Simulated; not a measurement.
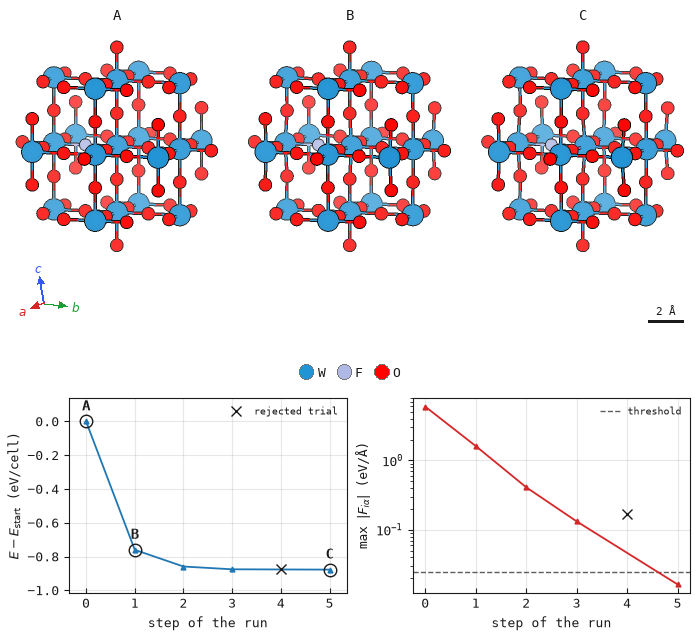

Frames of a relaxation of a defect cell of composition W$_{8}$O$_{23}$F, marked on the history of the run. Style: ball-and-stick. Shown: the atoms within 5.8 Å of the atom that moves most (axes of the cell of the calculation), slightly off an axis.

Case: F on a O site (d), charge +0, atoms relaxed at the host's cell.

Level of theory: DFT PBE+U, scalar-relativistic, plane waves, PAW.

The input:
```yaml
crystal:
  lattice:
    - [0.0, -7.6543932698, 0.0]
    - [0.0, -3.8271966349, 7.6543932698]
    - [-7.6543932698, -3.8271966349, 0.0]
  atoms:
    - { symbol: W, position: [0.0, 0.5, 0.5], spin: 0.333 }
    - { symbol: W, position: [0.75, 0.0, 0.5] }
    - { symbol: W, position: [0.5, 0.5, 0.5] }
    - { symbol: W, position: [0.25, 0.0, 0.5], spin: 0.333 }
    - { symbol: W, position: [0.0, 0.0, 1.0] }
    - { symbol: W, position: [0.75, 0.5, 1.0] }
    - { symbol: W, position: [0.5, 0.0, 1.0] }
    - { symbol: W, position: [0.25, 0.5, 1.0] }
    - { symbol: F, position: [0.125, 0.25, 0.5], spin: 0.333 }
    - { symbol: O, position: [0.875, 0.75, 0.5] }
    - { symbol: O, position: [0.625, 0.25, 0.5] }
    - { symbol: O, position: [0.375, 0.75, 0.5] }
    - { symbol: O, position: [0.125, 0.75, 1.0] }
    - { symbol: O, position: [0.875, 0.25, 1.0] }
    - { symbol: O, position: [0.625, 0.75, 1.0] }
    - { symbol: O, position: [0.375, 0.25, 1.0] }
    - { symbol: O, position: [0.5, 0.5, 0.0] }
    - { symbol: O, position: [0.25, 0.0, 0.0] }
    - { symbol: O, position: [0.0, 0.5, 0.0] }
    - { symbol: O, position: [0.75, 0.0, 0.0] }
    - { symbol: O, position: [0.5, 0.0, 0.5] }
    - { symbol: O, position: [0.25, 0.5, 0.5] }
    - { symbol: O, position: [0.0, 0.0, 0.5] }
    - { symbol: O, position: [0.75, 0.5, 0.5] }
    - { symbol: O, position: [0.875, 0.0, 0.25] }
    - { symbol: O, position: [0.625, 0.5, 0.25] }
    - { symbol: O, position: [0.375, 0.0, 0.25] }
    - { symbol: O, position: [0.125, 0.5, 0.25] }
    - { symbol: O, position: [0.875, 0.5, 0.75] }
    - { symbol: O, position: [0.625, 0.0, 0.75] }
    - { symbol: O, position: [0.375, 0.5, 0.75] }
    - { symbol: O, position: [0.125, 0.0, 0.75] }
  host:
    lattice:
      - [3.8271966349, 0.0, 0.0]
      - [0.0, 3.8271966349, 0.0]
      - [0.0, 0.0, 3.8271966349]
    atoms:
      - { symbol: W, position: [0.0, 0.0, 0.0] }
      - { symbol: O, position: [0.0, 0.0, 0.5] }
      - { symbol: O, position: [0.0, 0.5, 0.0] }
      - { symbol: O, position: [0.5, 0.0, 0.0] }
basis:
  ecutwfc: 420
  xc_grid: 2
kpoints:
  mp_grid: { grid: [2, 2, 2], shift: [0.0, 0.0, 0.0] }
hamiltonian:
  xc: pbe
  hubbard: { sites: [{ species: W, l: d, u_eff: 6.2 }] }
scf:
  occupations: { method: gaussian, width: 0.01 }
output:
  forces: true
  stress: false
  eigenvalues: true
  populations: true
  charged_corrections: { defect_position: [0.125, 0.25, 0.5] }
  write_density: true
  write_potential: true
  elf: true
  volumetric_format: npy
magnetization:
  spin_polarized: true
relax:
  adjacent_minimum: "off"
  f_tol: 0.025
  max_steps: 45
```

Command:
```bash
dft run input.yaml --threads 4 --pin off --max-ram 10240MiB --backend cpu --events-out ev --progress --plain --runs-dir out
```

### Describe the path.

The energy falls by 0.877 eV per cell of the calculation in 4 accepted moves (5 points after the start). Largest force component: 6 eV/Å at the start, 0.016 eV/Å at the end. The line search rejected the trial step at point 4 of the run, counted from 0. The largest moves, 0.14 Å, are those of W1 and W4. W1 goes along [−1 2 0]. By element the largest moves are W 0.14 Å, O 0.02 Å. F stays in place. The cell doesn't change. Among the contacts that change: W1–F9 1.914 → 2.052 Å, W1–O10 1.914 → 1.799 Å, W2–O11 1.914 → 1.860 Å, W2–O10 1.914 → 1.943 Å. Among the angles between lasting bonds that change: O22–W1–O24 180.0° → 170.8°, W1–O28–W8 180.0° → 175.2°, O10–W1–O22 90.0° → 94.6°. From step 0 to 1: W atoms move most (0.10 Å), energy −0.760 eV per cell of the calculation. From step 1 to 5: W atoms move most (0.04 Å), energy −0.117 eV per cell of the calculation.

```tsv
step	E − E(0), meV/atom	largest force component, eV/Å	note
0	0.00	5.9632	
1	-23.75	1.6126	
2	-26.83	0.4102	
3	-27.35	0.1322	
4	-27.32	0.1710	rejected
5	-27.41	0.0163
```

Limits of the set-up: the k-point mesh may be coarse for a cell with partly filled bands; the periodic images lie only 7.7 Å apart, so the values are limited by the cell's size.

Cost: a run of the PBE+U relaxation behind this (32 atoms in its input) took 2.2 min (wall time) on 4 threads of Arm Neoverse N1, with a peak memory of 1.8 GiB. The machine was shared, so the time is rough. The program was a development build.
